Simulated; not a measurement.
## Run report: Hf₄S₉, geometry relaxation (part 2 of 2)

Continued. System: Hf₄S₉ (defect cell, 13 atoms in the cell). Method: DFT PBE+D3(BJ), scalar-relativistic, plane waves, PAW, no spin polarisation; cutoff 420 eV, 3×3×3 k-mesh, Gaussian smearing of 0.02 eV. The structure derives from a Materials Project entry. It belongs to a series of runs on one base structure; here: S interstitial, charge +0, atoms relaxed.

Geometry of the input (Å; fractional positions):
```
3.6059  0.0000  -5.7704
3.6059  0.0000  5.7704
-3.6059  -6.2455  0.0000
Hf 0.5000  0.5000  0.0000
Hf 1.0000  -0.0000  0.0000
Hf 0.5000  0.5000  0.5000
Hf 1.0000  -0.0000  0.5000
S  0.7929  0.5405  0.3333
S  0.2929  0.0405  0.3333
S  0.7929  0.5405  0.8333
S  0.2929  0.0405  0.8333
S  0.7071  0.9595  0.1667
S  0.2071  0.4595  0.1667
S  0.7071  0.9595  0.6667
S  0.2071  0.4595  0.6667
S  0.7514  0.2445  -0.0101
```

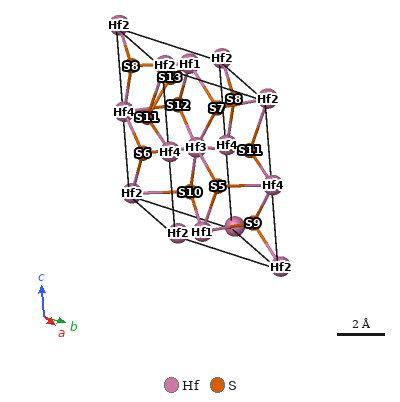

**Figure 1.** The geometry at step 15 of the log (ball-and-stick view of the cell of the calculation, seen slightly off an axis; atoms are numbered from 1 in the order of the input).

Output, continued:
```
--- Forces (eV/Å), atoms counted from 1 ---
  atom   1  Hf    -0.00091875    -0.00496523     0.01430004
  atom   2  Hf     0.00205445    -0.00831575    -0.00440953
  atom   3  Hf    -0.00001912     0.00728648    -0.00401601
  atom   4  Hf    -0.00349693     0.01001582    -0.00639393
  atom   5  S      0.00157033    -0.00976789    -0.00256176
  atom   6  S      0.00138356    -0.00113043    -0.00056928
  atom   7  S      0.00371614     0.00611191     0.00271121
  atom   8  S     -0.00517558     0.00406192     0.00299967
  atom   9  S     -0.00155511     0.00438656     0.00063622
  atom  10  S      0.00128209     0.00401700    -0.00008264
  atom  11  S     -0.00510512     0.00524630    -0.00992936
  atom  12  S      0.00246583    -0.00538808    -0.00194061
  atom  13  S      0.00377802    -0.01156120     0.00922248
  max |Σ_I F_I| component: 3.35e-5 eV/Å
--- Band table (eV; the first three rows and the last of 14) ---
  k-point 0: bands = ["-51.5181", "-51.3696", "-51.3079", "-51.2131", "-20.2400", "-20.2227", "-20.2096", "-20.1772", "-20.0771", "-20.0460", "-20.0383", "-20.0190", "-19.9690", "-19.9593", "-19.9074", "-19.8954", "-4.5880", "-2.5849", "-1.7504", "-1.6519", "-1.6446", "-1.5591", "-1.5460", "-1.5377", "-1.4780", "-1.4637", "-1.4417", "-1.4288", "-1.3911", "-1.3699", "-1.3508", "-1.3199", "-1.3142", "-1.3113", "-1.2948", "-1.2839", "-1.2725", "-1.2574", "-1.2527", "-1.2478", "-1.2308", "-1.2218", "-1.1974", "-1.1862", "-1.1666", "-1.1650", "-1.1436", "-1.1178", "-1.0905", "-0.9372", "-0.7612", "-0.7029", "-0.3478", "4.3207", "5.0112", "5.1790", "5.4850", "5.6906", "6.3339", "6.5793", "7.1829", "7.3106", "7.5580", "7.6266", "7.6682", "7.7452", "7.9458", "8.0356", "8.3734", "8.4108", "8.7929", "8.8395", "9.2623", "9.4053", "9.5564", "9.8978", "10.0582", "10.1067", "10.9344", "11.7771", "11.8479", "12.0799", "12.2599", "12.5687", "13.0125", "13.9114", "14.2912", "14.4084", "14.5384", "14.6921", "14.7029", "14.7846", "15.2433", "15.2976", "15.6562"]
  k-point 1: bands = ["-51.5181", "-51.3696", "-51.3079", "-51.2131", "-20.2224", "-20.2064", "-20.1994", "-20.1607", "-20.0795", "-20.0571", "-20.0400", "-20.0189", "-19.9819", "-19.9703", "-19.9197", "-19.9083", "-4.5155", "-2.5418", "-1.9903", "-1.6450", "-1.6138", "-1.5966", "-1.5414", "-1.5110", "-1.4783", "-1.4637", "-1.4505", "-1.4315", "-1.4068", "-1.3385", "-1.3236", "-1.3171", "-1.3121", "-1.3090", "-1.2933", "-1.2758", "-1.2719", "-1.2543", "-1.2522", "-1.2446", "-1.2333", "-1.2285", "-1.1821", "-1.1787", "-1.1587", "-1.1474", "-1.1419", "-1.0889", "-1.0651", "-1.0339", "-0.8621", "-0.8303", "-0.1204", "4.5447", "4.8900", "5.4993", "5.8178", "6.1598", "6.2895", "6.6611", "6.9613", "7.3077", "7.3802", "7.5446", "7.6071", "7.6836", "7.7793", "7.9126", "8.2320", "8.3721", "8.5179", "8.8160", "8.8412", "9.0573", "9.3510", "9.6294", "9.6678", "10.1300", "11.0828", "11.7322", "12.0649", "12.3814", "12.7919", "13.1466", "13.2456", "13.6054", "13.7905", "14.2061", "14.2229", "14.3723", "14.6940", "14.8743", "15.4734", "15.5969", "15.8085"]
  k-point 2: bands = ["-51.5181", "-51.3696", "-51.3079", "-51.2131", "-20.2293", "-20.2072", "-20.1985", "-20.1523", "-20.0752", "-20.0635", "-20.0423", "-20.0179", "-19.9866", "-19.9662", "-19.9257", "-19.8998", "-4.4997", "-2.4816", "-1.8938", "-1.7481", "-1.6330", "-1.5765", "-1.5598", "-1.5177", "-1.4780", "-1.4637", "-1.4483", "-1.4368", "-1.3855", "-1.3688", "-1.3389", "-1.3197", "-1.3153", "-1.3120", "-1.2970", "-1.2835", "-1.2586", "-1.2528", "-1.2486", "-1.2403", "-1.2202", "-1.2149", "-1.1872", "-1.1815", "-1.1708", "-1.1523", "-1.1388", "-1.1161", "-1.0818", "-1.0069", "-0.9160", "-0.8183", "-0.1765", "4.6906", "4.9489", "5.4882", "5.9011", "6.1460", "6.3820", "6.7086", "6.7964", "6.9921", "7.2791", "7.4594", "7.5966", "7.6999", "7.8066", "8.0088", "8.1582", "8.3790", "8.5630", "8.6822", "9.0335", "9.1701", "9.5491", "9.8371", "9.8892", "10.1468", "10.6272", "11.7742", "12.1485", "12.3303", "12.7930", "13.0656", "13.3029", "13.6144", "13.9674", "14.1668", "14.4264", "14.5306", "14.6167", "14.7965", "15.2970", "15.4905", "15.6949"]
  k-point 13: bands = ["-51.5181", "-51.3696", "-51.3079", "-51.2131", "-20.2226", "-20.2064", "-20.1994", "-20.1607", "-20.0795", "-20.0572", "-20.0400", "-20.0189", "-19.9818", "-19.9703", "-19.9197", "-19.9083", "-4.4569", "-2.4982", "-1.9251", "-1.7612", "-1.6474", "-1.5839", "-1.5538", "-1.5202", "-1.4776", "-1.4636", "-1.4573", "-1.4267", "-1.4075", "-1.3518", "-1.3311", "-1.3176", "-1.3118", "-1.3068", "-1.2969", "-1.2803", "-1.2729", "-1.2541", "-1.2492", "-1.2401", "-1.2321", "-1.2280", "-1.1916", "-1.1806", "-1.1612", "-1.1511", "-1.1421", "-1.1000", "-1.0785", "-1.0430", "-0.9078", "-0.8295", "-0.1410", "4.6107", "5.0532", "5.6336", "5.9705", "6.1887", "6.2748", "6.6850", "6.9900", "7.1483", "7.1680", "7.5199", "7.5737", "7.7327", "7.7620", "8.1318", "8.2450", "8.3690", "8.4679", "8.4982", "8.9475", "9.2214", "9.2526", "9.4854", "9.5515", "10.1099", "10.9594", "11.5529", "12.1197", "12.6395", "12.9320", "13.1671", "13.3038", "13.7798", "13.9714", "14.1502", "14.3883", "14.6299", "14.6581", "14.7475", "15.3228", "15.6056", "15.7638"]
--- Relaxed structure (28 steps of the walk, 26 accepted, 0 SCFs on fresh bases) ---
  F+E_penalty+E_count = -71024.72047623 eV   max|allowed force component| = 1.430e-2 eV/Å
  atoms:
    - { symbol: Hf, position: [0.5365472807186527, 0.473367021613291, 0.008833634800771591] }
    - { symbol: Hf, position: [0.9842113871664252, 0.037773298684033674, 0.019115015554745773] }
    - { symbol: Hf, position: [0.4949564476993392, 0.49109290386159643, 0.5050257399853124] }
    - { symbol: Hf, position: [1.0066366409307903, 0.00806704637486777, 0.5048992687363305] }
    - { symbol: S, position: [0.8149856464570718, 0.541359069339043, 0.3596980762159273] }
    - { symbol: S, position: [0.28028288412695174, 0.04294108795836955, 0.33049477012752865] }
    - { symbol: S, position: [0.8208542240789733, 0.5959323911192294, 0.8364768686066658] }
    - { symbol: S, position: [0.24718601388108657, 0.017938843790768086, 0.8366602708747575] }
    - { symbol: S, position: [0.6863570362242849, 0.924853293845796, 0.18169036743990113] }
    - { symbol: S, position: [0.2655268206370472, 0.5028349192121919, 0.18928375505842196] }
    - { symbol: S, position: [0.6450812590397422, 0.9517046542140714, 0.6145518648975274] }
    - { symbol: S, position: [0.22138731175394988, 0.45870975849169116, 0.6873429436449051] }
    - { symbol: S, position: [0.7473498880856844, 0.19792606509505073, -0.08413063554279511] }
```

Trajectory as extended XYZ (Å, eV, eV/Å), 7 of the 28 frames kept, from step=1 to step=28:
```
13
Lattice="3.6059 0.0000 -5.7704 3.6059 0.0000 5.7704 -3.6059 -6.2455 0.0000" Properties=species:S:1:pos:R:3:forces:R:3 step=1 energy=-71023.39621
Hf    3.6059    0.0000    0.0000    0.0151   0.0782   0.5980
Hf    3.6059    0.0000   -5.7704    0.0091  -0.1671  -0.4533
Hf    1.8029   -3.1228    0.0000   -0.0098   0.0080  -0.0341
Hf    1.8029   -3.1228   -5.7704    0.0006   0.0127  -0.0298
S     3.6059   -2.0818   -1.4564    0.0127  -0.6783   0.0279
S     0.0000   -2.0818   -1.4564   -0.0045  -0.0263  -0.0266
S     1.8029   -5.2046   -1.4564    0.7530   0.4320   0.2873
S    -1.8029   -5.2046   -1.4564   -0.7677   0.4218   0.2598
S     5.4088   -1.0409    1.4564   -0.8987  -0.5009  -0.2085
S     1.8029   -1.0409    1.4564    0.8840  -0.5156  -0.2256
S     3.6059   -4.1637    1.4564    0.0119   0.9415  -0.1246
S     0.0000   -4.1637    1.4564   -0.0065  -0.0255   0.0186
S     3.6272    0.0628   -2.9248    0.0008   0.0194  -0.0893
13
Lattice="3.6059 0.0000 -5.7704 3.6059 0.0000 5.7704 -3.6059 -6.2455 0.0000" Properties=species:S:1:pos:R:3:forces:R:3 step=5 energy=-71024.28954
Hf    3.6079    0.0197   -0.3335   -0.0089  -0.0707  -0.7195
Hf    3.6061   -0.0333   -5.4114   -0.0240  -0.3446   0.0374
Hf    1.7923   -3.1395   -0.0148   -0.4316   0.1343  -0.0846
Hf    1.8107   -3.1421   -5.7857    0.4265   0.1488  -0.0876
S     3.6057   -2.2577   -1.5903   -0.0115   0.1203  -0.1407
S    -0.0015   -1.9715   -1.3296   -0.0062  -0.2882  -0.0061
S     2.1020   -5.1935   -1.3564   -0.0794   0.0954   0.0341
S    -2.0972   -5.2009   -1.3575    0.1338   0.0992   0.0140
S     5.0932   -1.1058    1.3668    0.2633  -0.0605   0.1029
S     2.1211   -1.1069    1.3689   -0.2073  -0.0875   0.0989
S     3.6033   -3.9052    1.6272   -0.0059  -0.4239   0.5286
S    -0.0010   -4.2906    1.3495   -0.0042   0.2778  -0.0012
S     3.6258    0.1624   -2.9988   -0.0445   0.3991   0.2200
13
Lattice="3.6059 0.0000 -5.7704 3.6059 0.0000 5.7704 -3.6059 -6.2455 0.0000" Properties=species:S:1:pos:R:3:forces:R:3 step=10 energy=-71024.71672
Hf    3.6073   -0.0438   -0.3753    0.0033   0.0096  -0.0257
Hf    3.6086   -0.1254   -5.4465   -0.0003   0.1325   0.0150
Hf    1.7539   -3.1494   -0.0076   -0.0216  -0.0473  -0.0555
Hf    1.8529   -3.1483   -5.7804    0.0134  -0.0490  -0.0361
S     3.6060   -2.2500   -1.5771   -0.0039   0.0270  -0.0508
S     0.0009   -2.0606   -1.3684   -0.0038  -0.0088  -0.0293
S     2.0923   -5.2224   -1.3080   -0.0423   0.0108   0.0386
S    -2.0863   -5.2238   -1.3129    0.0354   0.0155   0.0523
S     5.1398   -1.1510    1.3639   -0.0554  -0.0196   0.0486
S     2.0784   -1.1541    1.3651    0.0604  -0.0194   0.0450
S     3.5997   -3.8568    1.7642    0.0142  -0.0304   0.0711
S    -0.0022   -4.2856    1.3581   -0.0031  -0.0515   0.0605
S     3.6169    0.5063   -3.1406    0.0038   0.0312  -0.1357
13
Lattice="3.6059 0.0000 -5.7704 3.6059 0.0000 5.7704 -3.6059 -6.2455 0.0000" Properties=species:S:1:pos:R:3:forces:R:3 step=15 energy=-71024.71994
Hf    3.6078   -0.0540   -0.3680   -0.0004   0.0035   0.0026
Hf    3.6088   -0.1174   -5.4553   -0.0002   0.0048  -0.0038
Hf    1.7495   -3.1514   -0.0111   -0.0001   0.0012   0.0012
Hf    1.8551   -3.1513   -5.7772   -0.0008   0.0022   0.0011
S     3.6056   -2.2479   -1.5818    0.0007  -0.0006   0.0005
S    -0.0021   -2.0609   -1.3707   -0.0002   0.0002   0.0002
S     2.0833   -5.2229   -1.3071   -0.0007  -0.0025   0.0000
S    -2.0761   -5.2228   -1.3104    0.0010  -0.0034  -0.0002
S     5.1401   -1.1537    1.3708    0.0004  -0.0017  -0.0020
S     2.0787   -1.1603    1.3698   -0.0005  -0.0013  -0.0014
S     3.5985   -3.8458    1.7673   -0.0010  -0.0004  -0.0009
S    -0.0021   -4.2909    1.3665   -0.0002  -0.0020   0.0005
S     3.6212    0.5146   -3.1583    0.0020   0.0001   0.0023
13
Lattice="3.6059 0.0000 -5.7704 3.6059 0.0000 5.7704 -3.6059 -6.2455 0.0000" Properties=species:S:1:pos:R:3:forces:R:3 step=19 energy=-71024.71996
Hf    3.6079   -0.0534   -0.3653   -0.0001  -0.0021  -0.0049
Hf    3.6096   -0.1162   -5.4562   -0.0022  -0.0035   0.0037
Hf    1.7481   -3.1514   -0.0122   -0.0005  -0.0013   0.0002
Hf    1.8534   -3.1505   -5.7775    0.0028  -0.0028   0.0025
S     3.6048   -2.2477   -1.5812   -0.0011   0.0033  -0.0002
S    -0.0036   -2.0605   -1.3710   -0.0010  -0.0004  -0.0008
S     2.0833   -5.2230   -1.3065    0.0007   0.0001   0.0004
S    -2.0745   -5.2234   -1.3116    0.0007   0.0003  -0.0008
S     5.1417   -1.1530    1.3715    0.0012   0.0020   0.0001
S     2.0790   -1.1625    1.3702   -0.0003  -0.0001   0.0007
S     3.5943   -3.8467    1.7662   -0.0009   0.0029  -0.0011
S    -0.0042   -4.2910    1.3666   -0.0013   0.0021   0.0002
S     3.6283    0.5144   -3.1587    0.0020  -0.0005  -0.0001
13
Lattice="3.6059 0.0000 -5.7704 3.6059 0.0000 5.7704 -3.6059 -6.2455 0.0000" Properties=species:S:1:pos:R:3:forces:R:3 step=23 energy=-71024.72012
Hf    3.6084   -0.0526   -0.3614    0.0006  -0.0083  -0.0163
Hf    3.6132   -0.1157   -5.4577   -0.0058  -0.0083   0.0108
Hf    1.7416   -3.1519   -0.0174    0.0005  -0.0031   0.0035
Hf    1.8459   -3.1490   -5.7743    0.0089  -0.0089   0.0102
S     3.6003   -2.2477   -1.5801   -0.0041   0.0121  -0.0010
S    -0.0125   -2.0602   -1.3715   -0.0030  -0.0016  -0.0019
S     2.0870   -5.2231   -1.3023    0.0020  -0.0009   0.0011
S    -2.0687   -5.2243   -1.3164    0.0025   0.0001  -0.0027
S     5.1476   -1.1457    1.3739    0.0038   0.0048   0.0005
S     2.0832   -1.1717    1.3703   -0.0025  -0.0010   0.0023
S     3.5718   -3.8470    1.7658   -0.0021   0.0077  -0.0045
S    -0.0145   -4.2914    1.3666   -0.0040   0.0076   0.0013
S     3.6650    0.5156   -3.1609    0.0032  -0.0002  -0.0032
13
Lattice="3.6059 0.0000 -5.7704 3.6059 0.0000 5.7704 -3.6059 -6.2455 0.0000" Properties=species:S:1:pos:R:3:forces:R:3 step=28 energy=-71024.72048
Hf    3.6098   -0.0552   -0.3646   -0.0009  -0.0050   0.0143
Hf    3.6162   -0.1194   -5.4613    0.0021  -0.0083  -0.0044
Hf    1.7345   -3.1542   -0.0223    0.0000   0.0073  -0.0040
Hf    1.8383   -3.1534   -5.7621   -0.0035   0.0100  -0.0064
S     3.5938   -2.2465   -1.5789    0.0016  -0.0098  -0.0026
S    -0.0262   -2.0641   -1.3696    0.0014  -0.0011  -0.0006
S     2.0925   -5.2242   -1.2979    0.0037   0.0061   0.0027
S    -2.0609   -5.2254   -1.3228   -0.0052   0.0041   0.0030
S     5.1547   -1.1348    1.3762   -0.0016   0.0044   0.0006
S     2.0881   -1.1822    1.3694    0.0013   0.0040  -0.0001
S     3.5418   -3.8382    1.7693   -0.0051   0.0052  -0.0099
S    -0.0261   -4.2928    1.3694    0.0025  -0.0054  -0.0019
S     3.7119    0.5254   -3.1704    0.0038  -0.0116   0.0092
```

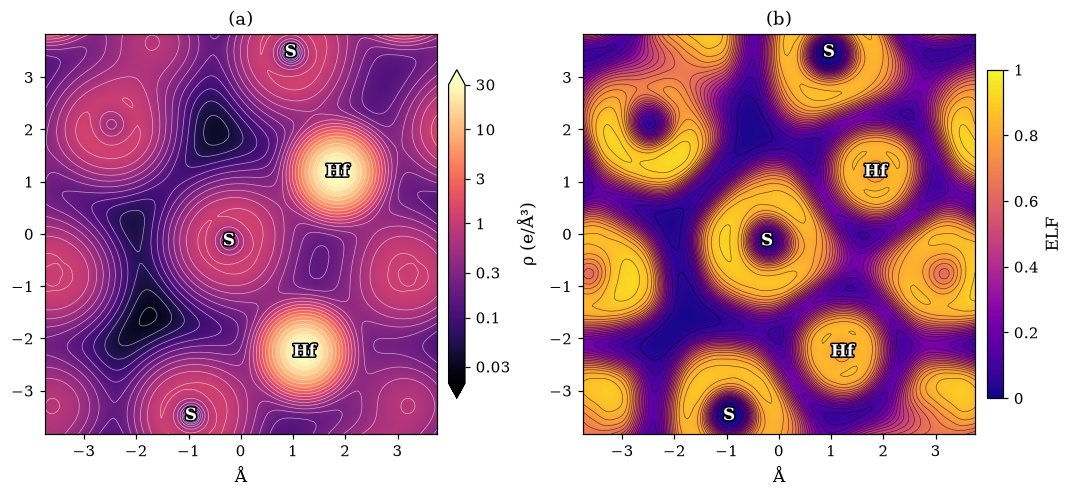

**Figure 2.** (a) valence electron density; (b) ELF on the (101̄) plane of the calculation cell. Atoms in the plane: Hf and S. Hf–S (2.46 Å): ρ is about 0.53 e/Å³ halfway; the ELF is about 0.35 at the midpoint. Hf–S (2.49 Å): ρ is about 0.5 e/Å³ halfway; the ELF is about 0.40 at the midpoint. Hf–S (2.57 Å): the density is about 0.43 e/Å³ at the midpoint; the ELF is about 0.40 at the midpoint. Away from the nuclei the density in this plane falls to 0.03 e/Å³ at its lowest. The strong features right at Hf lie inside the PAW spheres (semicore, d or f shells) and say nothing about bonding. In a PAW calculation such maps are meaningful between the atoms, not at the nuclei.

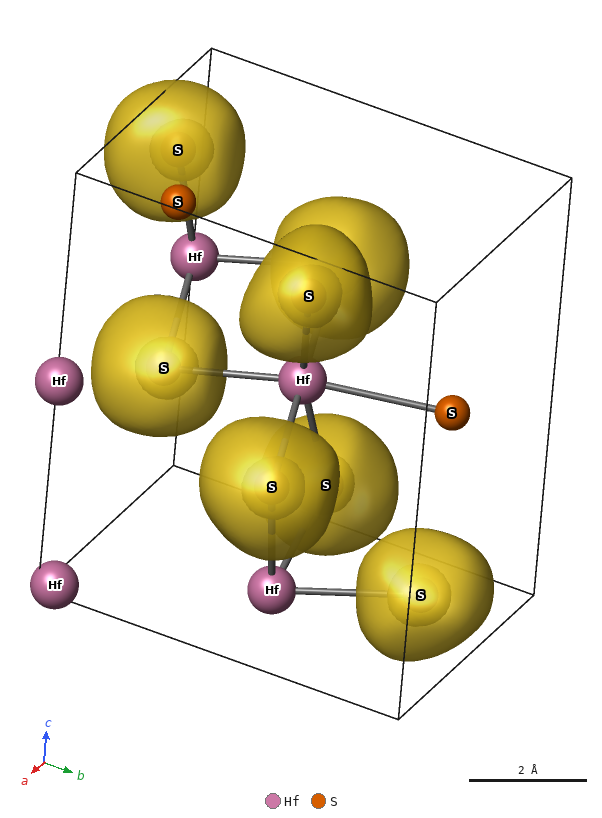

**Figure 3.** Isosurface of the ELF at 0.7 (yellow), seen at an oblique angle. Core shells and regions of very low density are left out. Sticks mark near contacts. The outline is the calculation cell. Values along some short contacts: S–S (2.06 Å): the ELF peaks at about 0.80 between the atoms, as expected for localised, shared-pair bonding. Hf–S (2.38 Å): the ELF is about 0.40 at the midpoint.

Key numbers:

| quantity | value |
| --- | --- |
| outcome | converged |
| electrons treated | 158 |
| free energy | −71024.7205 eV |
| Fermi energy | 11.318 eV |
| gap on the k-point mesh | 0.47 eV |
| final volume | 259.90 Å³ |
| largest force (length of the vector) at the end | 0.015 eV/Å |
| wall time | 2.4 min (CPU time 9.3 min) |
| peak memory | 1 GiB |

Spin–orbit coupling is left out, which matters for Hf.

Hardware used: 4 threads of Intel Xeon 6975P-C (Granite Rapids). The host was shared with other jobs. The program was a development build.
